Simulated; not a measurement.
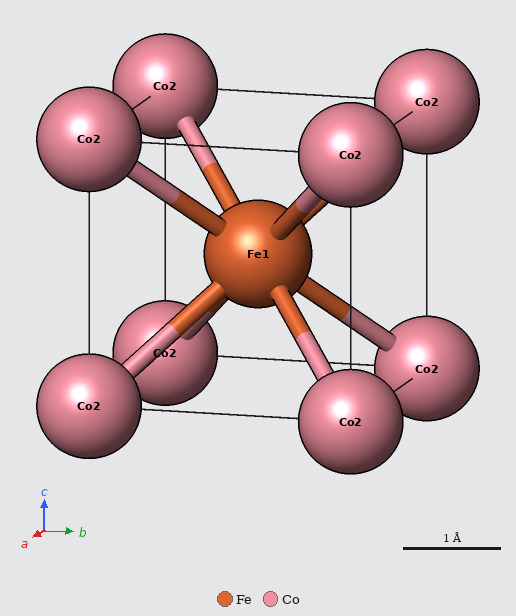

**Figure 1.** The input geometry of the first run (ball-and-stick view of the cell of the calculation, seen slightly off an axis; atoms are numbered from 1 in the order of the input). Near neighbours in the crystal (not all of them lie inside the picture): Fe has 8 Co at 2.44 Å; Co has 8 Fe at 2.44 Å.

# Two runs on FeCo

System: FeCo (2 atoms in the cell).
Method of the first run: DFT r2SCAN, scalar-relativistic, plane waves, PAW, spin-polarised.

The structure derives from an entry of the Crystallography Open Database. Text and figures count atoms from 1; the logs count them from 0 in places.

**Input file, the first run**
```yaml
crystal:
  lattice:
    - [2.8188870778, 0.0, 0.0]
    - [0.0, 2.8188870778, 0.0]
    - [0.0, 0.0, 2.8188870778]
  atoms:
    - { symbol: Fe, position: [0.5, 0.5, 0.5], spin: 3.4 }
    - { symbol: Co, position: [0.0, 0.0, 0.0], spin: 2.16 }
basis:
  ecutwfc: 500
  ecutrho_ratio: 4
kpoints:
  mp_grid: { grid: [12, 12, 12] }
hamiltonian:
  xc: r2scan
scf:
  occupations: { method: gaussian, width: 0.05 }
output:
  forces: true
  stress: true
  eigenvalues: true
  populations: true
magnetization:
  spin_polarized: true
```

Launched with:
```bash
dft run input.yaml --threads 4 --pin off --max-ram 7168MiB --backend cpu --events-out ev --progress --plain --runs-dir out
```

Hardware: 4 threads of Arm Neoverse V2, 24 GiB of memory available, shared host.

**Output, shortened to warnings, some set-up lines, iterations and results (the first run)**
```
Basis set: ecut = 500 eV, 587 PW (Γ), exchange–correlation on 96×96×96 points (64 copies of the dense FFT grid, shifted against one another)
Symmetry: 48 space group operations
k-points: 84 of 1728
Initial density: superposition of atomic densities (chi_scale 0.1, normalization cell)
[...]
SCF iter   1: F=—  HF=-9616.938861 eV  |F-HF|=—  |Δ(HF+E_count)|=         —  Δρ=9.02e-2 (↑3.30e-2 ↓9.02e-2)  dr2=1.90e0  dr2_τ=1.49e-2  dr2_m=2.58e-1  M=5.063 μB ∫|m|=5.238 …
SCF iter   2: F=—  HF=-9616.803140 eV  |F-HF|=—  |Δ(HF+E_count)|=   1.36e-1  Δρ=3.12e-2 (↑1.32e-2 ↓3.12e-2)  dr2=2.61e-1  dr2_τ=1.22e-2  dr2_m=2.86e-2  M=4.947 μB ∫|m|=5.348 …
SCF iter   3: F=—  HF=-9617.281099 eV  |F-HF|=—  |Δ(HF+E_count)|=         —  Δρ=1.04e-2 (↑1.04e-2 ↓1.04e-2)  dr2=2.27e-2  dr2_τ=8.29e-4  dr2_m=1.93e-4  M=4.899 μB ∫|m|=5.390 …
SCF iter   4: F=—  HF=-9617.523662 eV  |F-HF|=—  |Δ(HF+E_count)|=   2.43e-1  Δρ=1.14e-2 (↑7.64e-3 ↓1.14e-2)  dr2=2.55e-2  dr2_τ=4.79e-4  dr2_m=1.62e-3  M=4.886 μB ∫|m|=5.377 …
SCF iter   5: F=—  HF=-9617.599443 eV  |F-HF|=—  |Δ(HF+E_count)|=   7.58e-2  Δρ=9.01e-3 (↑6.53e-3 ↓9.01e-3)  dr2=1.44e-2  dr2_τ=4.07e-4  dr2_m=7.75e-4  M=4.879 μB ∫|m|=5.371 …
[... 6 lines ...]
SCF iter  12: F=—  HF=-9617.881278 eV  |F-HF|=—  |Δ(HF+E_count)|=   8.34e-6  Δρ=2.05e-5 (↑1.61e-5 ↓2.05e-5)  dr2=7.00e-8  dr2_τ=1.73e-9  dr2_m=4.86e-9  M=4.782 μB ∫|m|=5.301 …
SCF iter  13: F=—  HF=-9617.881279 eV  |F-HF|=—  |Δ(HF+E_count)|=   4.31e-7  Δρ=1.12e-5 (↑7.32e-6 ↓1.12e-5)  dr2=1.84e-8  dr2_τ=8.05e-10  dr2_m=2.44e-9  M=4.782 μB ∫|m|=5.301 …
SCF iter  14: F=—  HF=-9617.881279 eV  |F-HF|=—  |Δ(HF+E_count)|=   2.05e-7  Δρ=5.52e-6 (↑2.87e-6 ↓5.52e-6)  dr2=7.09e-9  dr2_τ=6.92e-11  dr2_m=1.02e-9  M=4.782 μB ∫|m|=5.301 …
SCF iter  15: F=-9617.881279 eV  HF=-9617.881279 eV  |F-HF|=3.49e-9  |Δ(HF+E_count)|=   3.45e-8  Δρ=4.52e-6 (↑3.47e-6 ↓4.52e-6)  dr2=9.37e-9  dr2_τ=4.67e-11  dr2_m=3.50e-10  …
SCF 1 converged in 15 iterations: F = -9617.881279 eV  dr2 = 9.37e-9
this state was not tested for a lower state beside it, because the mixer in use, unlike msr1, does not test its closes by its own steps (another_mixer; see scf.mixing.algorithm and scf.lower_state_search)
SCF converged after 15 iterations
Magnetization: 4.7818 μB (18.8909 up, 14.1091 down)
Absolute magnetization: 5.3024 μB (∫|ρ↑−ρ↓|, with the PAW one-centre terms)
Spin contamination: 0.1676 ħ² per cell (⟨S²⟩ above its minimum at these occupations)
Per-site moments (μB) at R_I (Å): [(3.063714028814096, 1.0070064756569737), (1.9497267299115955, 1.0070064756569737)]
Free energy (F): -9617.881279 eV
Harris-Foulkes:  -9617.881279 eV  (|F-HF|=3.49e-9)
Internal energy: -9617.880384 eV  (E = F + TS)
E sigma→0 (E₀):  -9617.880831 eV
Entropy (-TS):   -0.000895 eV (-0.448 meV/atom)
Fermi energy:    19.129251 eV
--- Per-component energies (eV) ---
  E_band       = -510.677103
  E_kinetic    = 801.619022
  E_local      = -4929.673888  (includes V_loc(G=0)·N_el)
  E_nonlocal   = 679.725042
  E_hartree    = 2068.918924
  E_xc         = -270.838620
  E_vxc        = -397.909379  (∫ρ·V_xc dr)
  E_paw        = -2903.265538  (= ΣΔE_a)
  E_vpaw       = -829.057673  (= ΣTr[D̂ρ^β])
  E_aug_tail   = 0.000305  (compensation charges beyond the density's cutoff)
  E_vtau       = 26.773921  (kinetic-family band-sum trace: ∫τ·v_τ [+ j·A + Jᵃ·Aᵃ] dr)
  E_ewald      = -5063.780949
  E_core_change = -0.584681  (= ΣΔE_core)
  E_smearing   = -0.000895  (= −TS)
  E_closure    = -0.000000  (closes the sum)
  Σ components = -9617.881279   (vs F -9617.881279, Δ=0.00e0)
--- Forces (eV/Å), atoms counted from 1 ---
  atom   1  Fe    -0.00000000     0.00000000     0.00000000
  atom   2  Co    -0.00000000     0.00000000     0.00000000
  max |Σ_I F_I| component: 9.47e-30 eV/Å
--- Stress (GPa, compression-positive) ---
        4.134745      -0.000000       0.000000
       -0.000000       4.134745       0.000000
        0.000000       0.000000       4.134745
  P = ⅓ Tr σ = 4.1347 GPa (41.347 kbar)
--- Löwdin populations: 2 sites ---
  site symbol       q [e]    m [muB]
     0     Fe     15.6866     3.0889
     1     Co     16.7737     1.9331
  spilling = 0.016354 (of n_electrons = 33.000000)
```

For the second run the input was changed thus:
```diff
-    - [2.8188870778, 0.0, 0.0]
-    - [0.0, 2.8188870778, 0.0]
-    - [0.0, 0.0, 2.8188870778]
+    - [2.8351364052, 0.0, 0.0]
+    - [0.0, 2.8351364052, 0.0]
+    - [0.0, 0.0, 2.8351364052]
-    - { symbol: Fe, position: [0.5, 0.5, 0.5], spin: 3.4 }
+    - { symbol: Fe, position: [0.5, 0.5, 0.5], spin: 3.42 }
```

What does this change do to the results?

With the same functional and potentials, the second run lies 2.8 meV per atom lower. The pressure goes from 4.13 to 0.57 GPa. The volume per atom goes from 11.20 to 11.39 Å³. The number of SCF iterations is the same.

**Output, shortened to warnings, some set-up lines, iterations and results (the second run)**
```
Basis set: ecut = 500 eV, 587 PW (Γ), exchange–correlation on 96×96×96 points (64 copies of the dense FFT grid, shifted against one another)
Symmetry: 48 space group operations
k-points: 84 of 1728
Initial density: superposition of atomic densities (chi_scale 0.1, normalization cell)
[...]
SCF iter   1: F=—  HF=-9616.963627 eV  |F-HF|=—  |Δ(HF+E_count)|=         —  Δρ=8.81e-2 (↑3.15e-2 ↓8.81e-2)  dr2=1.82e0  dr2_τ=1.44e-2  dr2_m=2.58e-1  M=5.082 μB ∫|m|=5.264 …
SCF iter   2: F=—  HF=-9616.852146 eV  |F-HF|=—  |Δ(HF+E_count)|=   1.11e-1  Δρ=3.04e-2 (↑1.29e-2 ↓3.04e-2)  dr2=2.53e-1  dr2_τ=1.14e-2  dr2_m=2.75e-2  M=4.957 μB ∫|m|=5.373 …
SCF iter   3: F=—  HF=-9617.310758 eV  |F-HF|=—  |Δ(HF+E_count)|=         —  Δρ=1.05e-2 (↑1.03e-2 ↓1.05e-2)  dr2=2.28e-2  dr2_τ=8.24e-4  dr2_m=2.64e-4  M=4.906 μB ∫|m|=5.415 …
SCF iter   4: F=—  HF=-9617.543993 eV  |F-HF|=—  |Δ(HF+E_count)|=   2.33e-1  Δρ=1.12e-2 (↑7.62e-3 ↓1.12e-2)  dr2=2.57e-2  dr2_τ=4.72e-4  dr2_m=1.54e-3  M=4.897 μB ∫|m|=5.403 …
SCF iter   5: F=—  HF=-9617.617518 eV  |F-HF|=—  |Δ(HF+E_count)|=   7.35e-2  Δρ=8.63e-3 (↑6.55e-3 ↓8.63e-3)  dr2=1.38e-2  dr2_τ=3.93e-4  dr2_m=5.86e-4  M=4.893 μB ∫|m|=5.400 …
[... 6 lines ...]
SCF iter  12: F=—  HF=-9617.886914 eV  |F-HF|=—  |Δ(HF+E_count)|=   8.35e-6  Δρ=2.15e-5 (↑2.15e-5 ↓1.95e-5)  dr2=7.87e-8  dr2_τ=2.31e-9  dr2_m=3.47e-8  M=4.806 μB ∫|m|=5.337 …
SCF iter  13: F=—  HF=-9617.886914 eV  |F-HF|=—  |Δ(HF+E_count)|=   2.10e-7  Δρ=9.05e-6 (↑7.14e-6 ↓9.05e-6)  dr2=1.21e-8  dr2_τ=6.17e-10  dr2_m=1.02e-9  M=4.806 μB ∫|m|=5.337 …
SCF iter  14: F=—  HF=-9617.886914 eV  |F-HF|=—  |Δ(HF+E_count)|=   1.92e-7  Δρ=5.76e-6 (↑3.05e-6 ↓5.76e-6)  dr2=6.46e-9  dr2_τ=9.84e-11  dr2_m=9.20e-10  M=4.806 μB …
SCF iter  15: F=-9617.886914 eV  HF=-9617.886914 eV  |F-HF|=8.41e-9  |Δ(HF+E_count)|=   1.89e-8  Δρ=1.88e-6 (↑1.88e-6 ↓1.62e-6)  dr2=1.70e-9  dr2_τ=1.63e-11  dr2_m=9.51e-11  …
SCF 1 converged in 15 iterations: F = -9617.886914 eV  dr2 = 1.70e-9
this state was not tested for a lower state beside it, because the mixer in use, unlike msr1, does not test its closes by its own steps (another_mixer; see scf.mixing.algorithm and scf.lower_state_search)
SCF converged after 15 iterations
Magnetization: 4.8060 μB (18.9030 up, 14.0970 down)
Absolute magnetization: 5.3387 μB (∫|ρ↑−ρ↓|, with the PAW one-centre terms)
Spin contamination: 0.1729 ħ² per cell (⟨S²⟩ above its minimum at these occupations)
Per-site moments (μB) at R_I (Å): [(3.085875536579358, 1.0128113119151332), (1.9576695843833158, 1.0128113119151332)]
Free energy (F): -9617.886914 eV
Harris-Foulkes:  -9617.886914 eV  (|F-HF|=8.41e-9)
Internal energy: -9617.886070 eV  (E = F + TS)
E sigma→0 (E₀):  -9617.886492 eV
Entropy (-TS):   -0.000845 eV (-0.422 meV/atom)
Fermi energy:    18.739765 eV
--- Per-component energies (eV) ---
  E_band       = -522.679952
  E_kinetic    = 800.493905
  E_local      = -4974.962819  (includes V_loc(G=0)·N_el)
  E_nonlocal   = 679.882245
  E_hartree    = 2085.728316
  E_xc         = -270.450564
  E_vxc        = -397.334964  (∫ρ·V_xc dr)
  E_paw        = -2903.234430  (= ΣΔE_a)
  E_vpaw       = -828.959406  (= ΣTr[D̂ρ^β])
  E_aug_tail   = 0.000306  (compensation charges beyond the density's cutoff)
  E_vtau       = 26.740732  (kinetic-family band-sum trace: ∫τ·v_τ [+ j·A + Jᵃ·Aᵃ] dr)
  E_ewald      = -5034.758348
  E_core_change = -0.584681  (= ΣΔE_core)
  E_smearing   = -0.000845  (= −TS)
  E_closure    = 0.000000  (closes the sum)
  Σ components = -9617.886914   (vs F -9617.886914, Δ=0.00e0)
--- Forces (eV/Å), atoms counted from 1 ---
  atom   1  Fe     0.00000000     0.00000000     0.00000000
  atom   2  Co    -0.00000000     0.00000000     0.00000000
  max |Σ_I F_I| component: 6.72e-29 eV/Å
--- Stress (GPa, compression-positive) ---
        0.571622      -0.000000       0.000000
       -0.000000       0.571622       0.000000
        0.000000       0.000000       0.571622
  P = ⅓ Tr σ = 0.5716 GPa (5.716 kbar)
--- Löwdin populations: 2 sites ---
  site symbol       q [e]    m [muB]
     0     Fe     15.6795     3.1092
     1     Co     16.7757     1.9423
  spilling = 0.016511 (of n_electrons = 33.000000)
```

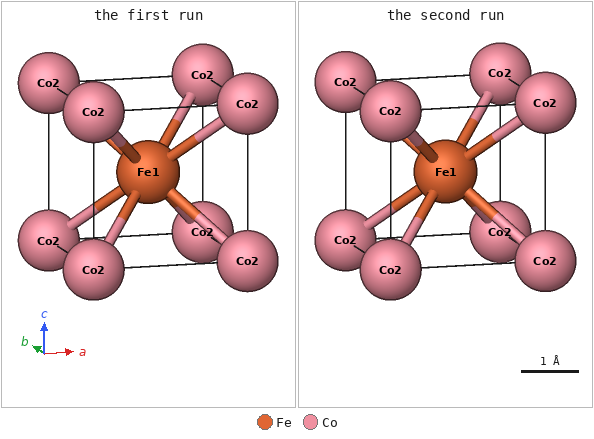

**Figure 2.** The two input geometries at one scale (ball-and-stick view of the cell of the calculation, seen at an oblique angle). The atoms keep their places relative to the cell (all moves are under 0.005 Å). The drawn cell changes as follows: a = b = c 2.819 → 2.835 Å (+0.6 %); the volume changes by +1.7 %. Among the contacts that change: Fe1–Co2 2.441 → 2.455 Å.

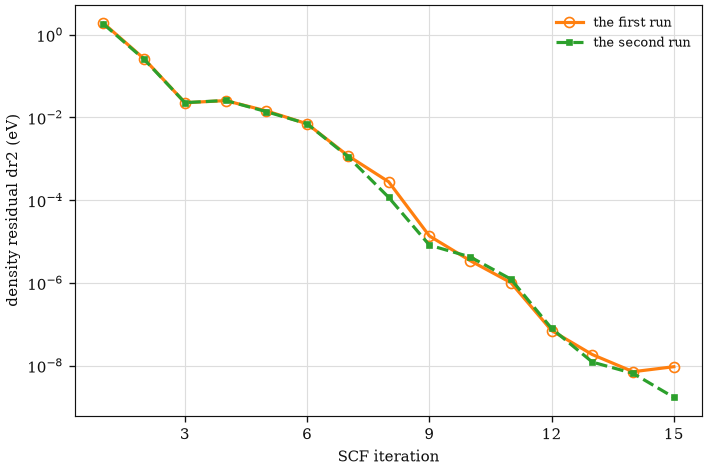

**Figure 3.** Convergence of the two runs: density residual dr2 against the SCF iteration. The first run takes 15 iterations in all, and the second run takes 15.

**The two runs side by side**

| quantity | the first run | the second run |
| --- | --- | --- |
| outcome | converged | converged |
| free energy per atom (eV) | −4808.9406 | −4808.9435 |
| energy per atom, smearing taken to zero (eV) | −4808.9404 | −4808.9432 |
| gap on the mesh (eV) | 0.00 | 0.00 |
| net moment of the cell (μB) | 4.78 | 4.81 |
| absolute moment of the cell (μB) | 5.30 | 5.34 |
| pressure (GPa) | 4.13 | 0.57 |
| volume per atom (Å³) | 11.20 | 11.39 |
| largest force (eV/Å) | 0.000 | 0.000 |
| SCF iterations | 15 | 15 |
| irreducible k-points | 84 | 84 |
| plane waves at Γ | 587 | 587 |
| wall time (shared host) | 6 s | 6 s |

For both runs: Warnings: no lower state was ruled out.
